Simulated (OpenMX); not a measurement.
# Cu2Se: 7 runs along one coordinate

System: Cu2Se (F-43m, 3 atoms in the cell).
Method: Kohn-Sham DFT of a periodic cell, PBE, OpenMX 2013 PBE set, no spin polarisation (OpenMX 3.8.5).

The 7 runs differ only in the geometry, by an even scaling of the cell at fixed fractional positions. The structure derives from an entry of the Crystallography Open Database.

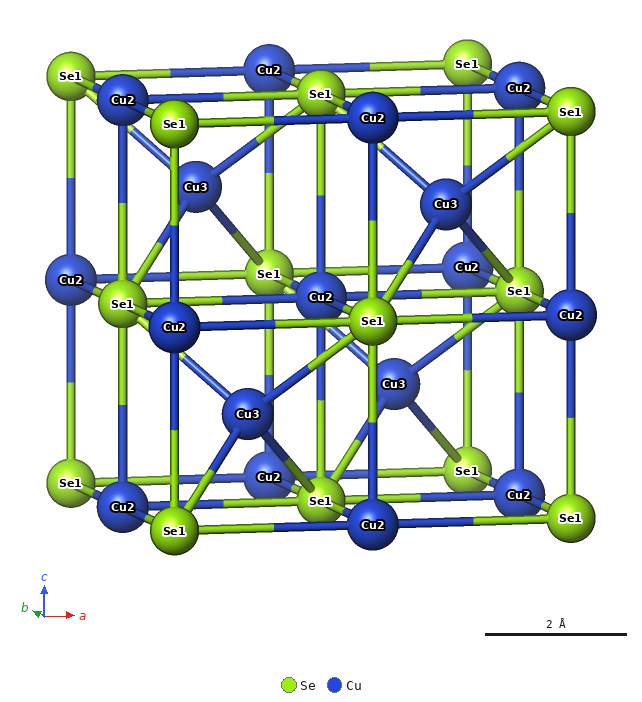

Figure 1. The structure of run 4 (ball-and-stick view of the cell 4 times as large as that of the calculation, set on its symmetry axes, seen slightly off an axis; atoms are numbered from 1 in the order of the input).

**Input of run 4**
```
System.CurrrentDirectory             ./
System.Name                          Cu2Se
DATA.PATH                            ./DFT_DATA13
level.of.stdout                      1
level.of.fileout                     0
Species.Number                       2
<Definition.of.Atomic.Species
  Se  Se7.0-s3p2d2           Se_PBE13
  Cu  Cu6.0H-s3p2d1          Cu_PBE13H
Definition.of.Atomic.Species>

Atoms.Number                         3
Atoms.SpeciesAndCoordinates.Unit     FRAC
<Atoms.SpeciesAndCoordinates
    1  Se    0.0000000000    0.0000000000    0.0000000000   3.000  3.000
    2  Cu    0.5000000000    0.5000000000    0.5000000000   9.500  9.500
    3  Cu    0.7500000000    0.7500000000    0.7500000000   9.500  9.500
Atoms.SpeciesAndCoordinates>

Atoms.UnitVectors.Unit               Ang
<Atoms.UnitVectors
     0.0000000000    2.9200000000    2.9200000000
     2.9200000000    0.0000000000    2.9200000000
     2.9200000000    2.9200000000    0.0000000000
Atoms.UnitVectors>

scf.XcType                           GGA-PBE
scf.SpinPolarization                 off
scf.ElectronicTemperature            580.226
scf.energycutoff                     500.0
scf.maxIter                          100
scf.EigenvalueSolver                 band
scf.Kgrid                            9 9 9
scf.Mixing.Type                      rmm-diisk
scf.Init.Mixing.Weight               0.05
scf.Min.Mixing.Weight                0.001
scf.Max.Mixing.Weight                0.3
scf.Mixing.History                   25
scf.Mixing.StartPulay                8
scf.criterion                        1.0e-8
scf.stress.tensor                    on
MD.Type                              nomd
```

Command:
```bash
openmx Cu2Se.dat -nt 1 > Cu2Se.std
```

Run 6 has the same physical settings and fractional positions; its lattice vectors (Å) are:
```
   0.000000    2.958425    2.958425
   2.958425    0.000000    2.958425
   2.958425    2.958425    0.000000
```

**Results, with one run withheld**

```csv
run,volume per atom (Å³),"free energy per atom, from the lowest run given (meV)"
1,15.602,31.59
2,15.934,17.10
3,16.266,7.49
4,16.598,1.91
5,16.930,0.00
6,17.262,?
7,17.594,6.09
```

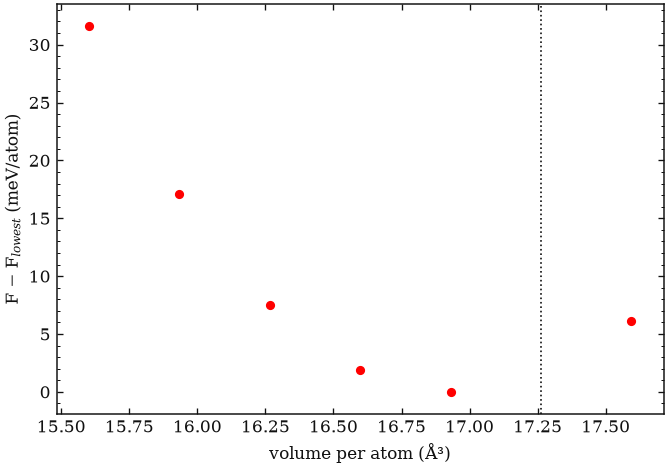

Figure 2. Free energy per atom of the runs given; the dotted line marks run 6.

What should run 6 give?

A cubic polynomial in V^(−2/3) (the Birch–Murnaghan form), fitted to the 6 runs given, misses them by at most 0.07 meV per atom. With x = V^(−2/3) − 0.15451 Å⁻², it reads F = 3.6296 + 2481.3 x + 4.3189e+05 x² + 8.4241e+05 x³ (meV per atom). At run 6 it gives 1.56 meV per atom, and the run itself gives 1.64. The fit has its minimum at 16.939 Å³ per atom, where V d²F/dV² gives 82.1 GPa: the bulk modulus at this level, since symmetry fixes the shape and the positions.

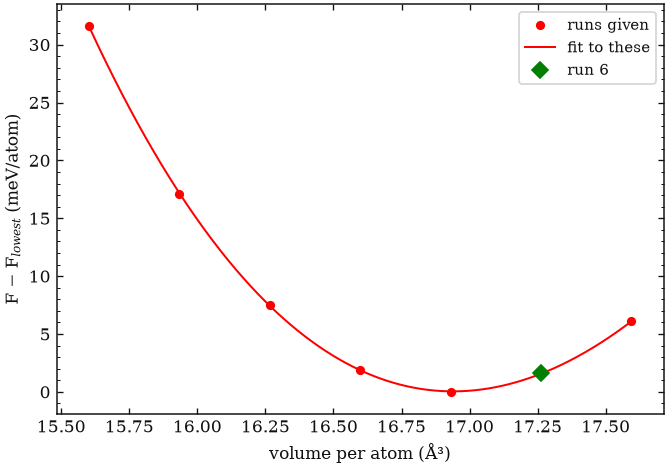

Figure 3. The fit and the withheld run.

**Some lines of the output (run 6)**
```
[...]
  Cell_Volume =    349.468790290402 (Bohr^3)
        Total energy (Hartree) at MD = 1
   kloop=0
   kloop=1
   kloop=364
```

Notes: With a small basis of atomic orbitals these values can differ much from converged plane-wave results.

Timing: 7 timed runs behind this (PBE single point; inputs of 3 atoms) needed 79 to 93 s of wall time each (median 86 s), on one thread of Arm Neoverse V2. The hosts were shared with other jobs, which can slow a run.
